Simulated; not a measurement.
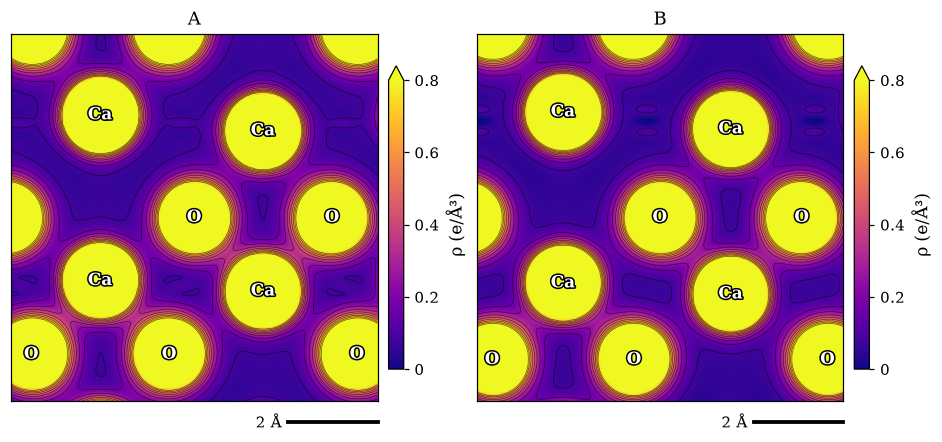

CaGeO3. The valence charge density (pseudo) of two cells that differ in size, on the (101) plane of each (indices in the axes of the calculation cell), at one length scale and on one colour scale; one has 9.8 and the other 10.7 Å³ an atom.

Space group Pnma.

Method: DFT PBEsol, scalar-relativistic, plane waves, PAW.

The larger cell:

```xyz
20
Lattice="5.3600 0.0000 0.0000 0.0000 7.5256 0.0000 0.0000 0.0000 5.3098" Properties=species:S:1:pos:R:3 pbc="T T T"
Ca    0.2212    1.8814    5.2626
Ca    5.1388    5.6442    0.0472
Ca    2.4588    5.6442    2.6077
Ca    2.9011    1.8814    2.7020
Ge    2.6800    0.0000    0.0000
Ge    2.6800    3.7628    0.0000
Ge    0.0000    0.0000    2.6549
Ge    0.0000    3.7628    2.6549
O     2.5922    1.8814    0.3907
O     2.7677    5.6442    4.9190
O     0.0877    5.6442    3.0456
O     5.2722    1.8814    2.2641
O     1.5433    0.2894    3.7739
O     3.8167    4.0522    1.5359
O     1.1367    7.2362    1.1190
O     4.2233    3.4734    4.1908
O     3.8167    7.2362    1.5359
O     1.5433    3.4734    3.7739
O     4.2233    0.2894    4.1908
O     1.1367    4.0522    1.1190
```

The smaller cell: a = 5.188 Å, b = 7.308 Å, c = 5.155 Å, α = 90.00°, β = 90.00°, γ = 90.00°.

Question: Which panel shows the smaller cell, and what does the compression change?

Answer: Panel A is the smaller cell, by 9 % in volume. From the larger cell to the smaller, Ca–O goes from 2.35 to 2.27 Å, and the density at its midpoint from 0.28 to 0.34 e/Å³; the pressure goes from −5 to 13 GPa; the Kohn–Sham gap goes from 2.1 eV to 3.0 eV.

Timing: of two timed runs behind this (PBEsol fixed-volume relaxation; inputs of 20 atoms), the shorter needed 74 s of wall time and the longer 79 s, on 4 threads of Intel Xeon Platinum 8488C (Sapphire Rapids). Launch command: `dft run input.yaml --threads 4 --pin off --max-ram 10240MiB --backend cpu --events-out ev --progress --plain --runs-dir out`. The hosts were shared with other jobs. The program was a development build.
